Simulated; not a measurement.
**What a change does: single-point calculation on AlFe**

System: AlFe (Amm2, 2 atoms in the cell).
Method of the first run: DFT PBEsol, scalar-relativistic, plane waves, PAW, spin-polarised.

The structure derives from an entry of the Crystallography Open Database. Text and figures count atoms from 1; the logs count them from 0 in places.

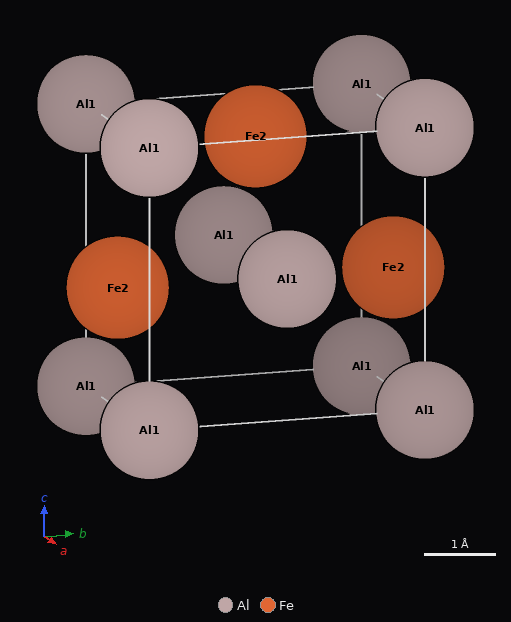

Figure 1. The structure (spheres-only view of the cell 2 times as large as that of the calculation, set on its symmetry axes, seen slightly off an axis; atoms are numbered from 1 in the order of the input). An atom can appear more than once, as a periodic image.

## Input file, the first run
```yaml
crystal:
  lattice:
    - [2.91, 0.0, 0.0]
    - [0.0, 2.91, 0.0]
    - [0.0, 0.0, 2.91]
  atoms:
    - { symbol: Al, position: [0.0, 0.0, 0.0] }
    - { symbol: Fe, position: [0.4271023937, 0.4271023937, 0.5], spin: 0.84 }
basis:
  ecutwfc: 420
kpoints:
  mp_grid: { grid: [16, 16, 16] }
hamiltonian:
  xc: pbesol
scf:
  occupations: { method: gaussian, width: 0.15 }
output:
  forces: true
  stress: true
  eigenvalues: true
  populations: true
magnetization:
  spin_polarized: true
```

Command:
```bash
dft run input.yaml --threads 1 --pin off --max-ram 2560MiB --backend cpu --events-out ev --progress --plain --runs-dir out
```

Hardware: 1 thread of Arm Neoverse V1, 24 GiB of memory available, shared host.

## Output, shortened to warnings, some set-up lines, iterations and results (the first run)
```
Basis set: ecut = 420 eV, 461 PW (Γ), exchange–correlation on 40×40×40 points (8 copies of the dense FFT grid, shifted against one another)
Symmetry: 4 space group operations
k-points: 657 of 4096 (time reversal used)
Initial density: superposition of atomic densities (chi_scale 0.1, normalization cell)
[...]
SCF iter   1: F=—  HF=-4973.335334 eV  |F-HF|=—  |Δ(HF+E_count)|=         —  Δρ=6.00e-2 (↑4.93e-2 ↓6.00e-2)  dr2=1.78e0  dr2_m=4.04e-2  M=0.867 μB ∫|m|=0.942 μB  β_m=0.30  …
SCF iter   2: F=—  HF=-4972.668971 eV  |F-HF|=—  |Δ(HF+E_count)|=   6.66e-1  Δρ=2.18e-2 (↑2.18e-2 ↓1.86e-2)  dr2=2.63e-1  dr2_m=2.37e-2  M=0.853 μB ∫|m|=0.948 μB  β_m=0.34  …
SCF iter   3: F=—  HF=-4973.047751 eV  |F-HF|=—  |Δ(HF+E_count)|=   3.79e-1  Δρ=1.44e-2 (↑1.44e-2 ↓9.16e-3)  dr2=1.18e-1  dr2_m=6.09e-3  M=0.824 μB ∫|m|=0.925 μB  β_m=0.59  …
SCF iter   4: F=—  HF=-4973.636761 eV  |F-HF|=—  |Δ(HF+E_count)|=   5.89e-1  Δρ=9.03e-3 (↑3.99e-3 ↓9.03e-3)  dr2=4.36e-2  dr2_m=1.87e-3  M=0.761 μB ∫|m|=0.870 μB  β_m=0.79  …
SCF iter   5: F=—  HF=-4973.719606 eV  |F-HF|=—  |Δ(HF+E_count)|=   8.28e-2  Δρ=4.06e-3 (↑1.11e-3 ↓4.06e-3)  dr2=5.88e-3  dr2_m=6.75e-4  M=0.730 μB ∫|m|=0.838 μB  β_m=0.87  …
SCF iter   6: F=—  HF=-4973.723671 eV  |F-HF|=—  |Δ(HF+E_count)|=   4.07e-3  Δρ=1.84e-3 (↑1.84e-3 ↓9.83e-4)  dr2=1.48e-3  dr2_m=4.34e-5  M=0.718 μB ∫|m|=0.824 μB  β_m=0.94  …
SCF iter   7: F=—  HF=-4973.723469 eV  |F-HF|=—  |Δ(HF+E_count)|=   2.01e-4  Δρ=2.41e-4 (↑1.51e-4 ↓2.41e-4)  dr2=7.53e-6  dr2_m=6.20e-6  M=0.718 μB ∫|m|=0.823 μB  β_m=0.88  …
SCF iter   8: F=—  HF=-4973.723464 eV  |F-HF|=—  |Δ(HF+E_count)|=   5.39e-6  Δρ=9.21e-5 (↑9.21e-5 ↓4.09e-5)  dr2=1.32e-6  dr2_m=7.39e-7  M=0.717 μB ∫|m|=0.822 μB  β_m=0.89  …
SCF iter   9: F=—  HF=-4973.723464 eV  |F-HF|=—  |Δ(HF+E_count)|=   7.95e-8  Δρ=4.66e-5 (↑4.66e-5 ↓2.83e-5)  dr2=1.10e-6  dr2_m=2.79e-8  M=0.717 μB ∫|m|=0.822 μB  β_m=0.95  …
SCF iter  10: F=—  HF=-4973.723464 eV  |F-HF|=—  |Δ(HF+E_count)|=  1.55e-11  Δρ=7.52e-6 (↑7.52e-6 ↓6.50e-6)  dr2=2.94e-8  dr2_m=1.67e-9  M=0.717 μB ∫|m|=0.822 μB  β_m=0.88  …
SCF iter  11: F=-4973.723464 eV  HF=-4973.723464 eV  |F-HF|=4.18e-9  |Δ(HF+E_count)|=  8.47e-10  Δρ=2.91e-6 (↑1.92e-6 ↓2.91e-6)  dr2=4.42e-9  dr2_m=1.04e-10  M=0.717 μB …
SCF 1 converged in 11 iterations: F = -4973.723464 eV  dr2 = 4.42e-9
the search or the solves at the SCF's close seem to have found levels that the self-consistency loop had missed (the run counts 1). By its estimate they hold under 1e-12 electrons; where the run keeps them, the occupations were computed again with them
SCF converged after 11 iterations
Magnetization: 0.7174 μB (9.8587 up, 9.1413 down)
Absolute magnetization: 0.8217 μB (∫|ρ↑−ρ↓|, with the PAW one-centre terms)
Spin contamination: 0.0085 ħ² per cell (⟨S²⟩ above its minimum at these occupations)
Per-site moments (μB) at R_I (Å): [(-0.020625236501705113, 0.9412294224192329), (0.7305543648026293, 0.9412294224192329)]
Free energy (F): -4973.723464 eV
Harris-Foulkes:  -4973.723464 eV  (|F-HF|=4.18e-9)
Internal energy: -4973.696441 eV  (E = F + TS)
E sigma→0 (E₀):  -4973.709953 eV
Entropy (-TS):   -0.027023 eV (-13.512 meV/atom)
Fermi energy:    13.336357 eV
--- Per-component energies (eV) ---
  E_band       = -259.504109
  E_kinetic    = 381.505267
  E_local      = -2795.814527  (includes V_loc(G=0)·N_el)
  E_nonlocal   = 228.761131
  E_hartree    = 1205.552872
  E_xc         = -158.385799
  E_vxc        = -182.999450  (∫ρ·V_xc dr)
  E_paw        = -1790.079903  (= ΣΔE_a)
  E_vpaw       = -302.058461  (= ΣTr[D̂ρ^β])
  E_aug_tail   = 0.000774  (compensation charges beyond the density's cutoff)
  E_ewald      = -2045.434597
  E_core_change = 0.198341  (= ΣΔE_core)
  E_smearing   = -0.027023  (= −TS)
  E_closure    = -0.000000  (closes the sum)
  Σ components = -4973.723464   (vs F -4973.723464, Δ=0.00e0)
--- Forces (eV/Å), atoms counted from 1 ---
  atom   1  Al    -1.60311443    -1.60311443     0.00000000
  atom   2  Fe     1.60312690     1.60312690     0.00000000
  max |Σ_I F_I| component: 1.25e-5 eV/Å
--- Stress (GPa, compression-positive) ---
       -6.161481       5.983365       0.000000
        5.983365      -6.161481       0.000000
        0.000000       0.000000      -2.562683
  P = ⅓ Tr σ = -4.9619 GPa (-49.619 kbar)
--- Löwdin populations: 2 sites ---
  site symbol       q [e]    m [muB]
     0     Al      3.1409    -0.0653
     1     Fe     15.7002     0.7822
  spilling = 0.008364 (of n_electrons = 19.000000)
```

The input of the second run differs as follows (lines with − go, lines with + come):
```diff
-    - { symbol: Fe, position: [0.4271023937, 0.4271023937, 0.5], spin: 0.84 }
+    - { symbol: Fe, position: [0.5182244016, 0.5182244016, 0.5], spin: 0.84 }
```

How does the second run compare with the first run?

With the same functional and potentials, the second run lies 151.9 meV per atom lower. The pressure goes from −4.96 to −10.65 GPa. The largest force goes from 2.267 to 0.514 eV/Å. The number of SCF iterations is the same.

## Output, shortened to warnings, some set-up lines, iterations and results (the second run)
```
Basis set: ecut = 420 eV, 461 PW (Γ), exchange–correlation on 40×40×40 points (8 copies of the dense FFT grid, shifted against one another)
Symmetry: 4 space group operations
k-points: 657 of 4096 (time reversal used)
Initial density: superposition of atomic densities (chi_scale 0.1, normalization cell)
[...]
SCF iter   1: F=—  HF=-4973.691417 eV  |F-HF|=—  |Δ(HF+E_count)|=         —  Δρ=5.89e-2 (↑4.91e-2 ↓5.89e-2)  dr2=1.70e0  dr2_m=3.65e-2  M=0.857 μB ∫|m|=0.933 μB  β_m=0.30  …
SCF iter   2: F=—  HF=-4973.021613 eV  |F-HF|=—  |Δ(HF+E_count)|=   6.70e-1  Δρ=2.04e-2 (↑2.04e-2 ↓1.68e-2)  dr2=1.82e-1  dr2_m=2.30e-2  M=0.849 μB ∫|m|=0.946 μB  β_m=0.33  …
SCF iter   3: F=—  HF=-4973.381616 eV  |F-HF|=—  |Δ(HF+E_count)|=   3.60e-1  Δρ=1.43e-2 (↑1.43e-2 ↓7.93e-3)  dr2=1.02e-1  dr2_m=6.17e-3  M=0.823 μB ∫|m|=0.927 μB  β_m=0.63  …
SCF iter   4: F=—  HF=-4973.969006 eV  |F-HF|=—  |Δ(HF+E_count)|=   5.87e-1  Δρ=8.49e-3 (↑3.77e-3 ↓8.49e-3)  dr2=3.80e-2  dr2_m=1.57e-3  M=0.759 μB ∫|m|=0.872 μB  β_m=0.81  …
SCF iter   5: F=—  HF=-4974.026922 eV  |F-HF|=—  |Δ(HF+E_count)|=   5.79e-2  Δρ=1.37e-3 (↑1.37e-3 ↓1.07e-3)  dr2=3.76e-4  dr2_m=2.73e-4  M=0.729 μB ∫|m|=0.841 μB  β_m=0.84  …
SCF iter   6: F=—  HF=-4974.027444 eV  |F-HF|=—  |Δ(HF+E_count)|=   5.21e-4  Δρ=1.05e-3 (↑1.05e-3 ↓3.64e-4)  dr2=3.68e-4  dr2_m=3.24e-5  M=0.725 μB ∫|m|=0.835 μB  β_m=0.86  …
SCF iter   7: F=—  HF=-4974.027356 eV  |F-HF|=—  |Δ(HF+E_count)|=   8.81e-5  Δρ=5.83e-5 (↑5.83e-5 ↓5.75e-5)  dr2=1.78e-6  dr2_m=4.14e-7  M=0.724 μB ∫|m|=0.833 μB  β_m=0.88  …
SCF iter   8: F=—  HF=-4974.027363 eV  |F-HF|=—  |Δ(HF+E_count)|=   7.69e-6  Δρ=4.14e-5 (↑3.25e-5 ↓4.14e-5)  dr2=7.83e-7  dr2_m=1.26e-8  M=0.724 μB ∫|m|=0.833 μB  β_m=0.94  …
SCF iter   9: F=—  HF=-4974.027363 eV  |F-HF|=—  |Δ(HF+E_count)|=   1.12e-7  Δρ=1.56e-5 (↑1.56e-5 ↓1.44e-5)  dr2=1.86e-7  dr2_m=1.01e-9  M=0.724 μB ∫|m|=0.833 μB  β_m=0.89  …
SCF iter  10: F=—  HF=-4974.027363 eV  |F-HF|=—  |Δ(HF+E_count)|=   8.30e-9  Δρ=5.77e-6 (↑5.77e-6 ↓4.21e-6)  dr2=1.82e-8  dr2_m=2.03e-10  M=0.724 μB ∫|m|=0.833 μB  β_m=0.86  …
SCF iter  11: F=-4974.027363 eV  HF=-4974.027363 eV  |F-HF|=3.64e-12  |Δ(HF+E_count)|=   1.19e-9  Δρ=2.41e-7 (↑2.41e-7 ↓2.03e-7)  dr2=9.69e-12  dr2_m=7.01e-12  M=0.724 μB …
SCF 1 converged in 11 iterations: F = -4974.027363 eV  dr2 = 9.69e-12
at σ=↓ k=208 the final solves saw a level below the highest band solved there and did not take it into the band table (ε = 23.4275 eV); see output.eigenvalues in the input reference. By the run's occupations it would hold under 1e-12 electrons
SCF converged after 11 iterations
Magnetization: 0.7240 μB (9.8620 up, 9.1380 down)
Absolute magnetization: 0.8331 μB (∫|ρ↑−ρ↓|, with the PAW one-centre terms)
Spin contamination: 0.0087 ħ² per cell (⟨S²⟩ above its minimum at these occupations)
Per-site moments (μB) at R_I (Å): [(-0.02765478137126594, 1.0144521421540424), (0.7569994178532289, 1.0144521421540424)]
Free energy (F): -4974.027363 eV
Harris-Foulkes:  -4974.027363 eV  (|F-HF|=3.64e-12)
Internal energy: -4974.001139 eV  (E = F + TS)
E sigma→0 (E₀):  -4974.014251 eV
Entropy (-TS):   -0.026224 eV (-13.112 meV/atom)
Fermi energy:    13.383871 eV
--- Per-component energies (eV) ---
  E_band       = -258.912922
  E_kinetic    = 380.334659
  E_local      = -2785.717586  (includes V_loc(G=0)·N_el)
  E_nonlocal   = 228.268969
  E_hartree    = 1201.168910
  E_xc         = -158.160384
  E_vxc        = -182.723725  (∫ρ·V_xc dr)
  E_paw        = -1789.664325  (= ΣΔE_a)
  E_vpaw       = -301.413911  (= ΣTr[D̂ρ^β])
  E_aug_tail   = 0.000775  (compensation charges beyond the density's cutoff)
  E_ewald      = -2050.430498
  E_core_change = 0.198341  (= ΣΔE_core)
  E_smearing   = -0.026224  (= −TS)
  E_closure    = 0.000000  (closes the sum)
  Σ components = -4974.027363   (vs F -4974.027363, Δ=0.00e0)
--- Forces (eV/Å), atoms counted from 1 ---
  atom   1  Al     0.36339085     0.36339085     0.00000000
  atom   2  Fe    -0.36338989    -0.36338989     0.00000000
  max |Σ_I F_I| component: 9.58e-7 eV/Å
--- Stress (GPa, compression-positive) ---
      -10.712614       0.378259       0.000000
        0.378259     -10.712614       0.000000
        0.000000       0.000000     -10.520079
  P = ⅓ Tr σ = -10.6484 GPa (-106.484 kbar)
--- Löwdin populations: 2 sites ---
  site symbol       q [e]    m [muB]
     0     Al      3.1607    -0.0685
     1     Fe     15.6806     0.7919
  spilling = 0.008351 (of n_electrons = 19.000000)
```

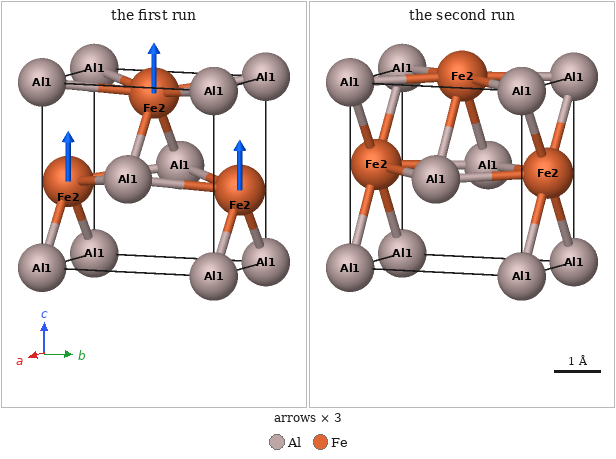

Figure 2. The two input geometries at one scale (ball-and-stick view of the cell 2 times as large as that of the calculation, set on its symmetry axes, seen slightly off an axis). The blue arrows on the first give the shifts of the atoms relative to the cell, magnified 3 times. The atom that moves furthest is Fe2 (0.38 Å). Al stays in place. The lattice vectors keep their values. Among the contacts that change: Al1–Fe2 2.771 → 2.459 Å.

## The two runs side by side

| quantity | the first run | the second run |
| --- | --- | --- |
| outcome | converged | converged |
| free energy per atom (eV) | −2486.8617 | −2487.0137 |
| energy per atom, smearing taken to zero (eV) | −2486.8550 | −2487.0071 |
| gap on the mesh (eV) | 0.00 | 0.00 |
| net moment of the cell (μB) | 0.72 | 0.72 |
| absolute moment of the cell (μB) | 0.82 | 0.83 |
| pressure (GPa) | −4.96 | −10.65 |
| largest force (eV/Å) | 2.267 | 0.514 |
| SCF iterations | 11 | 11 |
| irreducible k-points | 657 | 657 |
| plane waves at Γ | 461 | 461 |
| wall time (shared host) | 74 s | 74 s |

For the second run: The cell is under a tension of 10.6 GPa at this level, so it is not at its volume of zero pressure.
